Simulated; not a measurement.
Input

```
crystal:
  lattice:
    - [3.7466693833, 0.0, 0.0]
    - [-1.8733346917, 3.2447108656, 0.0]
    - [0.0, 0.0, 6.1083140657]
  atoms:
    - { symbol: Zr, position: [0.0, 0.0, 0.0] }
    - { symbol: Se, position: [0.6666666667, 0.3333333333, 0.75] }
    - { symbol: Se, position: [0.3333333333, 0.6666666667, 0.25] }
hamiltonian:
  xc: { exchange: pbe, correlation: none }
  pseudopotentials: { kind: paw }
kpoints:
  mp_grid: { grid: [8, 8, 5] }
scf:
  occupations: { method: fermi_dirac, width: 0.05 }
output:
  forces: true
  stress: true
  eigenvalues: true
  write_density: true
  write_potential: true
  elf: true
  volumetric_format: npy
```

Command:

```sh
dft run input.yaml --threads 2 --pin off --max-ram 5120MiB --backend cpu --events-out ev --progress --plain --runs-dir out
```

Below, planes, directions and counts refer to the conventional cell (a = 3.75 Å, b = 3.75 Å, c = 6.11 Å, α = 90.00°, β = 90.00°, γ = 120.00°).

Space group P-3m1; not relaxed (largest force 1.5 eV/Å); computed pressure about 16 GPa in this cell.

Theory: Kohn-Sham DFT of a periodic cell, exchange-only PBE, built-in PAW.

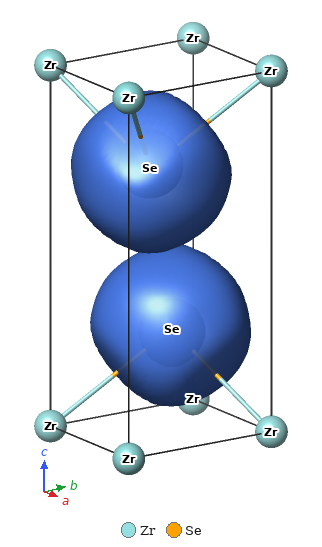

ZrSe2. Isosurface of the electron localisation function at 0.65 (blue), seen slightly off an axis. Core shells and regions of very low density are left out. Sticks mark near contacts.

Core electrons are frozen (PAW), and the valence fields are smoothed inside the atomic spheres.

> Where are the electrons localised?

The ELF exceeds this value in two regions wrapped around Se (the valence shell of each), counted in one cell of 3 atoms. Any copies at cell faces, edges or corners count once.

Values along some short contacts:
Zr–Se (2.65 Å): the ELF is about 0.45 at the midpoint.

Timing: the run behind this (3 atoms in its input) needed 2.2 s of wall time on 2 threads of Intel Xeon at 2.6 GHz (Ice Lake), with a peak memory of 0.47 GiB. The host was shared, so the time is rough. The program was a development build.
